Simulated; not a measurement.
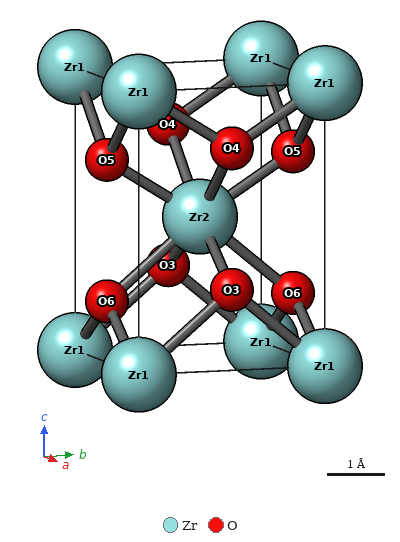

Figure 1. The structure as given in the input (ball-and-stick view of the cell of the calculation, seen slightly off an axis; atoms are numbered from 1 in the order of the input).

Band-structure calculation of ZrO₂

- system: ZrO₂ (P4₂/nmc, 6 atoms in the cell)
- method: DFT, PBE, plane waves, PAW, no spin polarisation

The structure derives from a Materials Project entry. The geometry comes from this level: r2SCAN (a point of a series of strains). It belongs to a series of runs on one base structure; here: hydrostatic strain -3.0%. Figures and captions count atoms from 1; the log counts them from 0 in places.

Input file
```yaml
crystal:
  lattice:
    - [3.4929976829, 0.0, 0.0]
    - [0.0, 3.4929976829, 0.0]
    - [0.0, 0.0, 5.07034502]
  atoms:
    - { symbol: Zr, position: [0.0, 0.0, 0.0] }
    - { symbol: Zr, position: [0.5, 0.5, 0.5] }
    - { symbol: O, position: [0.0, 0.5, 0.2845712494] }
    - { symbol: O, position: [0.0, 0.5, 0.7845712494] }
    - { symbol: O, position: [0.5, 0.0, 0.7154287506] }
    - { symbol: O, position: [0.5, 0.0, 0.2154287506] }
kpoints:
  mp_grid: { grid: [8, 8, 6] }
  band_path:
    path:
      - [0.0, 0.0, 0.0]
      - [0.0, 0.5, 0.0]
      - [0.5, 0.5, 0.0]
      - [0.0, 0.0, 0.5]
      - [0.0, 0.5, 0.5]
      - [0.5, 0.5, 0.5]
    npoints: 1
hamiltonian:
  xc: pbe
scf:
  occupations: { method: fermi_dirac, width: 0.02 }
  n_extra_bands: 5
output:
  forces: true
  stress: true
  eigenvalues: true
  write_density: true
  write_potential: true
  elf: true
  volumetric_format: npy
```

Hardware: 2 threads of AMD EPYC (Zen 3), 264 GiB of memory available, shared host.

Launch command:
```bash
dft run input.yaml --threads 2 --pin off --max-ram 18432MiB --backend cpu --events-out ev --progress --plain --runs-dir out
```

The program's output
```
scf.n_extra_bands = 5 over 24 filled bands (N_el = 48.0): the run solves 29 bands
Engine: dft, x86_64-unknown-linux-gnu
Pseudopotentials: kind: paw
Pseudopotential: Zr, paw, valence charge 12, recommended cutoff 420 eV (normal), Zr.paw
Pseudopotential: O, paw, valence charge 6, recommended cutoff 420 eV (normal), O.paw
Functional definition: PBE
  parameter kappa = 0.804
  parameter beta = 0.06672455060314922
  exchange = pbe_x(kappa = kappa, mu = beta*pi^2/3)
  correlation = pbe_c(beta = beta)
Crystal: 6 atoms, lattice volume = 61.863 Å³
Basis set: ecut = 420 eV, 1213 PW (Γ), exchange–correlation on 48×48×72 points (8 copies of the dense FFT grid, shifted against one another)
Bands: 29, of which v1, the nominal top of the filled ones, is band 24 counted from 1 (23 counted from 0)
Symmetry: 16 space group operations
Space group: P42/nmc (ITA 137), of the structure as read, at distance tolerance 4.0e-5 Å
k-points: 60 of 384
Non-local potential: Zr, projectors of the file, l = 0: 3, l = 1: 2, l = 2: 2, l = 3: 2
Non-local potential: O, projectors of the file, l = 0: 2, l = 1: 2, l = 2: 1
PAW form: soft (Blöchl's): semilocal exchange-correlation on the pseudo side does not see the compensation charge
PAW one-centre angular grid: Zr, 590 points (default); XC on 64 Gauss nodes
PAW one-centre angular grid: O, 110 points (default); XC on 64 Gauss nodes
Initial density: superposition of atomic densities (neutral atoms: chi_scale 0, normalization atom), corrected by the library's trained network
Initial wavefunctions: pseudopotential atomic-orbital guess
Functional: x = pbe(κ = 0.804, μ = 0.2195149727645171), c = pbe(β = 0.06672455060314922)
SCF iter   1: F=—  HF=-10647.327221 eV  |F-HF|=—  |Δ(HF+E_count)|=         —  Δρ=3.39e-3  dr2=1.55e-3  ethr=1.77e-3  ⟨swp⟩=6.0  Hψ=7317  notcnv=0
preconditioner: auto → Resta (q_TF=auto, 2.615 Å⁻¹)  ε∞=4.5  [insulator: Δε(μ)=4.096 eV  Ē_g=16.838 eV  σ=0.020 eV  W_gap=1.00  n_scr=20 (ndim 8)  ℏωp=31.3 eV  f_vac=0.016  D(μ)=0.00/eV (n_scr^D=0)  ε∞_Penn≈4.5]
SCF iter   2: F=—  HF=-10647.327079 eV  |F-HF|=—  |Δ(HF+E_count)|=   1.42e-4  Δρ=1.72e-3  dr2=3.96e-4  ethr=3.23e-6  ⟨swp⟩=2.0  Hψ=3816  notcnv=0  defer=11
SCF iter   3: F=—  HF=-10647.327386 eV  |F-HF|=—  |Δ(HF+E_count)|=   3.07e-4  Δρ=3.72e-4  dr2=5.40e-5  ethr=8.26e-7  ⟨swp⟩=2.0  Hψ=2636  notcnv=0  defer=11
SCF iter   4: F=—  HF=-10647.327263 eV  |F-HF|=—  |Δ(HF+E_count)|=   1.24e-4  Δρ=7.40e-5  dr2=2.08e-6  ethr=1.12e-7  ⟨swp⟩=2.0  Hψ=2640  notcnv=0  defer=11
SCF iter   5: F=—  HF=-10647.327264 eV  |F-HF|=—  |Δ(HF+E_count)|=   1.96e-6  Δρ=2.04e-5  dr2=1.80e-7  ethr=4.34e-9  ⟨swp⟩=2.8  Hψ=3247  notcnv=0  defer=11
SCF iter   6: F=-10647.327265 eV  HF=-10647.327265 eV  |F-HF|=2.48e-8  |Δ(HF+E_count)|=   1.27e-7  Δρ=8.16e-6  dr2=2.26e-8  ethr=2.08e-10  ⟨swp⟩=10.9  Hψ=11220  notcnv=0
SCF 1 converged in 6 iterations: F = -10647.327265 eV  dr2 = 2.26e-8
  greatest PAW one-centre occupation: 0.995 electrons in one spin orbital (limit 2), on the Zr atom at site 1 (counted from 0), in its partial waves of l = 0
```

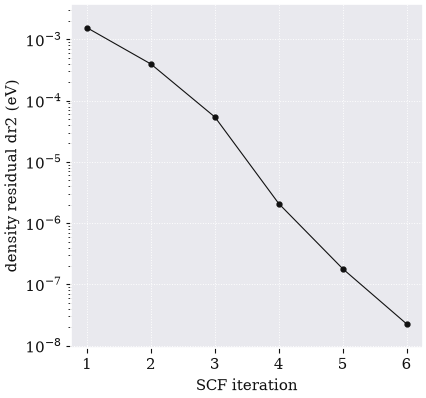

Figure 2. Convergence of the self-consistent field: density residual dr2 against the SCF iteration. The residual falls at every step.

```
NSCF: frozen V_eff on 6 k-points
SCF converged after 6 iterations
Free energy (F): -10647.327265 eV
Harris-Foulkes:  -10647.327265 eV  (|F-HF|=2.48e-8)
Internal energy: -10647.327265 eV  (E = F + TS)
E sigma→0 (E₀):  -10647.327265 eV
Fermi energy:    14.876465 eV
--- Per-component energies (eV) ---
  E_band       = -72.911608
  E_kinetic    = 1390.514651
  E_local      = -2194.885427  (includes V_loc(G=0)·N_el)
  E_nonlocal   = 343.314562
  E_hartree    = 730.366281
  E_xc         = -627.772142
  E_vxc        = -770.908621  (∫ρ·V_xc dr)
  E_paw        = -6539.273750  (= ΣΔE_a)
  E_vpaw       = -301.685118  (= ΣTr[D̂ρ^β])
  E_aug_tail   = 0.009983  (compensation charges beyond the density's cutoff)
  E_ewald      = -3749.601422
  E_smearing   = -0.000000  (= −TS)
  E_closure    = -0.000000  (closes the sum)
  Σ components = -10647.327265   (vs F -10647.327265, Δ=0.00e0)
--- Forces (eV/Å), atoms counted from 1 ---
  atom   1  Zr     0.00000000     0.00000000    -0.00000000
  atom   2  Zr     0.00000000     0.00000000     0.00000000
  atom   3  O      0.00000000     0.00000000    -0.02478707
  atom   4  O      0.00000000     0.00000000    -0.02478707
  atom   5  O      0.00000000     0.00000000     0.02478707
  atom   6  O      0.00000000     0.00000000     0.02478707
  max |Σ_I F_I| component: 6.94e-18 eV/Å
--- Stress (GPa, compression-positive) ---
       27.980192       0.000000       0.000000
        0.000000      27.980192       0.000000
        0.000000       0.000000      20.989564
  P = ⅓ Tr σ = 25.6500 GPa (256.500 kbar)
--- Band table (eV; the first three rows and the last of 60) ---
  k-point 0: bands = ["-34.4762", "-34.3920", "-13.3329", "-12.5528", "-12.5528", "-12.3526", "-12.3376", "-12.3376", "-5.3152", "-3.8962", "-2.9051", "-2.6945", "7.0887", "7.5507", "7.6199", "7.6199", "10.0188", "10.0188", "11.4603", "11.4603", "12.3212", "12.4312", "12.6017", "12.6017", "16.9039", "17.3588", "17.5177", "18.3189", "19.6349"]
  k-point 1: bands = ["-34.4706", "-34.3977", "-13.2778", "-12.5387", "-12.5387", "-12.4323", "-12.3523", "-12.3523", "-5.1574", "-3.8275", "-3.0864", "-2.7845", "7.3514", "7.7151", "7.7151", "7.8354", "9.6643", "9.6643", "11.6866", "11.7581", "11.7581", "12.0795", "12.6256", "12.6256", "16.9828", "17.4685", "17.6609", "18.2029", "20.0621"]
  k-point 2: bands = ["-34.4553", "-34.4131", "-13.1210", "-12.6368", "-12.5000", "-12.5000", "-12.3921", "-12.3921", "-4.7303", "-3.6321", "-3.5493", "-3.0309", "7.9959", "7.9959", "8.0901", "8.6247", "9.0371", "9.0371", "10.4701", "11.0278", "12.1872", "12.1872", "12.6684", "12.6684", "17.2074", "17.7257", "17.8920", "17.9058", "20.9695"]
  k-point 59: bands = ["-34.3835", "-34.3835", "-13.0258", "-13.0258", "-13.0258", "-13.0258", "-12.5627", "-12.5627", "-3.2750", "-3.2750", "-3.2750", "-3.2750", "8.1011", "8.1011", "8.3134", "8.3134", "10.6624", "10.6624", "10.6624", "10.6624", "11.4977", "11.4977", "12.8200", "12.8200", "18.2538", "18.2538", "18.2829", "18.2829", "20.0197"]
```

File bands.tsv
```
# k_distance	band_0	band_1	band_2	band_3	band_4	band_5	band_6	band_7	band_8	band_9	band_10	band_11	band_12	band_13	band_14	band_15	band_16	band_17	band_18	band_19	band_20	band_21	band_22	band_23	band_24	band_25	band_26	band_27	band_28
# fermi_ev = 14.876465
# lock_threshold_ev = 1e-6
# [0, 0, 0] at k_distance = 0.000000
# [0, 0.5, 0] at k_distance = 0.899397
# [0.5, 0.5, 0] at k_distance = 1.798795
# [0, 0, 0.5] at k_distance = 3.213622
# [0, 0.5, 0.5] at k_distance = 4.113019
# [0.5, 0.5, 0.5] at k_distance = 5.012417
# levels_relative_to = fermi_ev
# free_energy_ev = -10647.327265
# largest_residual_norms_ev = 2.282e-3 2.544e-3 9.801e-4 1.032e-3 1.050e-3 1.184e-3 8.975e-4 1.080e-3 3.336e-4 3.873e-4 1.050e-3 9.970e-4 7.978e-4 9.676e-4 6.578e-4 8.702e-4 2.524e-4 1.069e-3 7.205e-4 1.067e-3 1.096e-3 7.138e-4 6.675e-4 8.470e-4 1.037e-3 1.212e-3 8.665e-4 1.168e-3 1.451e-3
0.000000	-49.352675	-49.268451	-28.209396	-27.429301	-27.429301	-27.229098	-27.214060	-27.214060	-20.191709	-18.772630	-17.781595	-17.570976	-7.787796	-7.325741	-7.256543	-7.256543	-4.857636	-4.857636	-3.416212	-3.416212	-2.555268	-2.445259	-2.274751	-2.274751	2.027444	2.482306	2.641284	3.442423	4.758469
0.899397	-49.285247	-49.285247	-27.942812	-27.942812	-27.594926	-27.594926	-27.296503	-27.296503	-18.641636	-18.641636	-18.159014	-18.159014	-6.758721	-6.758721	-5.569798	-5.569798	-4.975151	-4.975151	-4.453664	-4.453664	-3.794838	-3.794838	-2.417260	-2.417260	2.510563	2.510563	3.468976	3.468976	5.208824
1.798795	-49.260062	-49.260062	-28.236681	-28.236681	-27.527446	-27.527446	-27.434123	-27.434123	-18.744169	-18.744169	-17.606768	-17.606768	-7.974884	-7.974884	-5.029055	-5.029055	-4.899450	-4.899450	-3.407020	-3.407020	-3.293452	-3.293452	-2.154480	-2.154480	2.958030	2.958030	3.423517	3.423517	4.843420
3.213622	-49.310704	-49.310704	-27.767022	-27.767022	-27.327493	-27.327493	-27.318070	-27.318070	-19.023841	-19.023841	-18.221516	-18.221516	-6.469060	-6.469060	-6.384438	-6.384438	-5.692102	-5.692102	-5.113742	-5.113742	-2.506375	-2.506375	-2.192446	-2.192446	2.662538	2.662538	3.054325	3.054325	6.830737
4.113019	-49.285140	-49.285140	-28.159506	-28.159506	-27.337795	-27.337795	-27.295942	-27.295942	-19.181277	-19.181277	-17.632798	-17.632798	-6.407948	-6.407948	-6.155704	-6.155704	-4.426591	-4.426591	-4.262789	-4.262789	-3.493822	-3.493822	-3.249095	-3.249095	2.629665	2.629665	2.735743	2.735743	5.009385
5.012417	-49.259999	-49.259999	-27.902305	-27.902305	-27.902305	-27.902305	-27.439137	-27.439137	-18.151510	-18.151510	-18.151510	-18.151510	-6.775355	-6.775355	-6.563052	-6.563052	-4.214109	-4.214109	-4.214109	-4.214109	-3.378805	-3.378805	-2.056495	-2.056495	3.377328	3.377328	3.406452	3.406452	5.143264
```

File rho_z.tsv
```
# z_ang	rho[e/angstrom^3]
# format = dft-planar-average/11
# lattice	3.492997683	0.000000000	0.000000000
# lattice	0.000000000	3.492997683	0.000000000
# lattice	0.000000000	0.000000000	5.070345020
# sites	6
# site	40	0.000000000	0.000000000	0.000000000
# site	40	1.746498841	1.746498841	2.535172510
# site	8	0.000000000	1.746498841	1.442874417
# site	8	0.000000000	1.746498841	3.978046927
# site	8	1.746498841	0.000000000	3.627470603
# site	8	1.746498841	0.000000000	1.092298093
0.000000	7.072471e-1
0.140843	7.052848e-1
0.281686	6.905790e-1
0.422529	6.570652e-1
0.563372	6.347323e-1
0.704215	6.705995e-1
0.845058	7.746306e-1
0.985900	9.149100e-1
1.126743	1.037996e0
1.267586	1.087403e0
1.408429	1.037996e0
1.549272	9.149100e-1
1.690115	7.746306e-1
1.830958	6.705995e-1
1.971801	6.347323e-1
2.112644	6.570652e-1
2.253487	6.905790e-1
2.394330	7.052848e-1
2.535173	7.072471e-1
2.676015	7.052848e-1
2.816858	6.905790e-1
2.957701	6.570652e-1
3.098544	6.347323e-1
3.239387	6.705995e-1
3.380230	7.746306e-1
3.521073	9.149100e-1
3.661916	1.037996e0
3.802759	1.087403e0
3.943602	1.037996e0
4.084445	9.149100e-1
4.225288	7.746306e-1
4.366130	6.705995e-1
4.506973	6.347323e-1
4.647816	6.570652e-1
4.788659	6.905790e-1
4.929502	7.052848e-1
```

File v_z.tsv
```
# z_ang	v_es[eV]	v_tot[eV]
# format = dft-planar-average/11
# xc	pbe
# density_cutoff_ev	1680
# datasets	Zr=:simpson_from_first_knot:soft	O=:simpson_from_first_knot:soft
# lattice	3.492997683	0.000000000	0.000000000
# lattice	0.000000000	3.492997683	0.000000000
# lattice	0.000000000	0.000000000	5.070345020
# sites	6
# site	40	0.000000000	0.000000000	0.000000000
# site	40	1.746498841	1.746498841	2.535172510
# site	8	0.000000000	1.746498841	1.442874417
# site	8	0.000000000	1.746498841	3.978046927
# site	8	1.746498841	0.000000000	3.627470603
# site	8	1.746498841	0.000000000	1.092298093
0.000000	1.796059e0	-9.149996e0
0.140843	2.252927e0	-8.852933e0
0.281686	3.579813e0	-7.679719e0
0.422529	5.265548e0	-6.216127e0
0.563372	6.580636e0	-5.246637e0
0.704215	7.601216e0	-4.548257e0
0.845058	7.708020e0	-4.796080e0
0.985900	7.009221e0	-5.823411e0
1.126743	6.397763e0	-6.692403e0
1.267586	6.143212e0	-7.025703e0
1.408429	6.397763e0	-6.692403e0
1.549272	7.009221e0	-5.823411e0
1.690115	7.708020e0	-4.796080e0
1.830958	7.601216e0	-4.548257e0
1.971801	6.580636e0	-5.246637e0
2.112644	5.265548e0	-6.216127e0
2.253487	3.579813e0	-7.679719e0
2.394330	2.252927e0	-8.852933e0
2.535173	1.796059e0	-9.149996e0
2.676015	2.252927e0	-8.852933e0
2.816858	3.579813e0	-7.679719e0
2.957701	5.265548e0	-6.216127e0
3.098544	6.580636e0	-5.246637e0
3.239387	7.601216e0	-4.548257e0
3.380230	7.708020e0	-4.796080e0
3.521073	7.009221e0	-5.823411e0
3.661916	6.397763e0	-6.692403e0
3.802759	6.143212e0	-7.025703e0
3.943602	6.397763e0	-6.692403e0
4.084445	7.009221e0	-5.823411e0
4.225288	7.708020e0	-4.796080e0
4.366130	7.601216e0	-4.548257e0
4.506973	6.580636e0	-5.246637e0
4.647816	5.265548e0	-6.216127e0
4.788659	3.579813e0	-7.679719e0
4.929502	2.252927e0	-8.852933e0
```

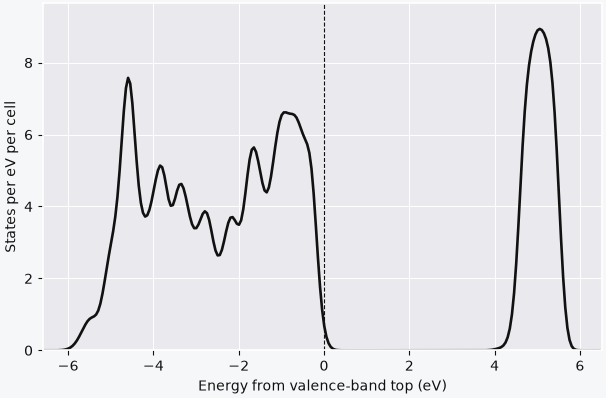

Figure 3. Density of states (the curve is built from the levels of the k mesh with Gaussians 0.3 eV wide, which also blur the band edges), with energies from the valence-band top. There is a gap of 4.08 eV on the k-point mesh. Small ripples come from the finite k-point mesh.

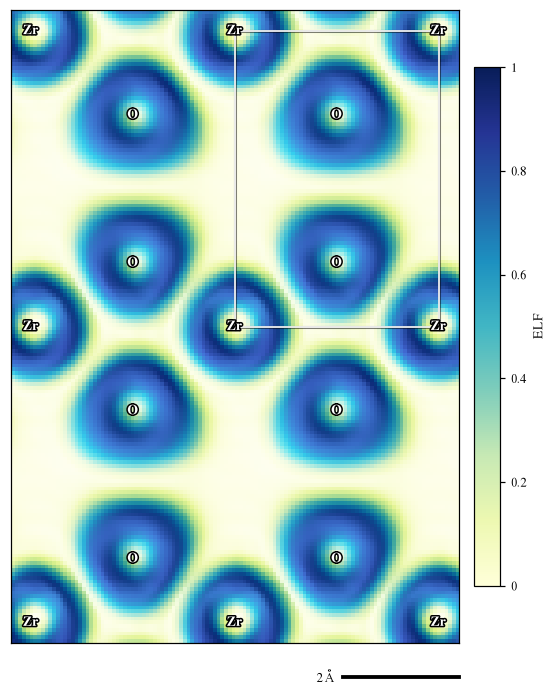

Figure 4. ELF on the (100) plane of the conventional cell. The section cuts through Zr and O sites. Zr–O (2.06 Å): the ELF peaks at about 0.85 in the valence shell of O, 0.6 Å from its nucleus, and drops to about 0.25 between the two atoms. Zr–O (2.27 Å): the ELF peaks at about 0.85 in the valence shell of O, 0.6 Å from its nucleus, and drops to about 0.15 between the two atoms. The strong features right at Zr lie inside the PAW spheres (semicore, d or f shells) and say nothing about bonding. The fields are those of the smooth PAW valence density.

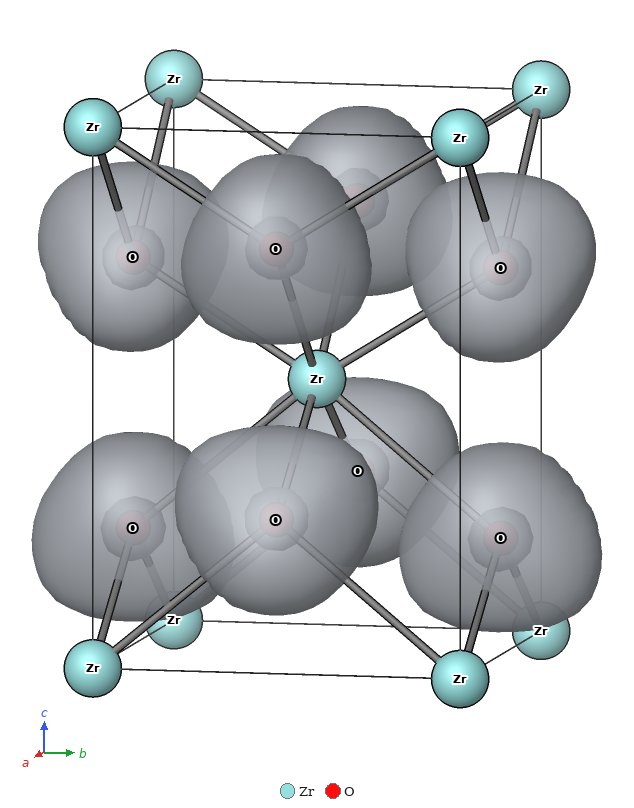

Figure 5. Isosurface of the ELF at 0.6 (grey), seen slightly off an axis. Core shells and regions of very low density are left out. Sticks mark near contacts. The outline is the cell set on symmetry axes. Along the contacts the grid gives the following. Zr–O (2.06 Å): the ELF peaks at about 0.85 in the valence shell of O, 0.6 Å from its nucleus, and drops to about 0.25 between the two atoms. Zr–O (2.27 Å): the ELF peaks at about 0.85 in the valence shell of O, 0.6 Å from its nucleus, and drops to about 0.15 between the two atoms.

Summary

- outcome: converged
- space group (tolerance 0.01 Å): P4₂/nmc (137)
- electrons treated: 48
- free energy: −10647.3273 eV
- Fermi energy: 14.876 eV
- gap on the k-point mesh: 4.08 eV
- pressure: 25.65 GPa
- largest force (length of the vector): 0.025 eV/Å
- wall time: 2.4 s (CPU time 4.5 s)
- peak memory: 0.53 GiB

Remarks

The cell is under a pressure of 26 GPa at this level, so it is not at its volume of zero pressure.
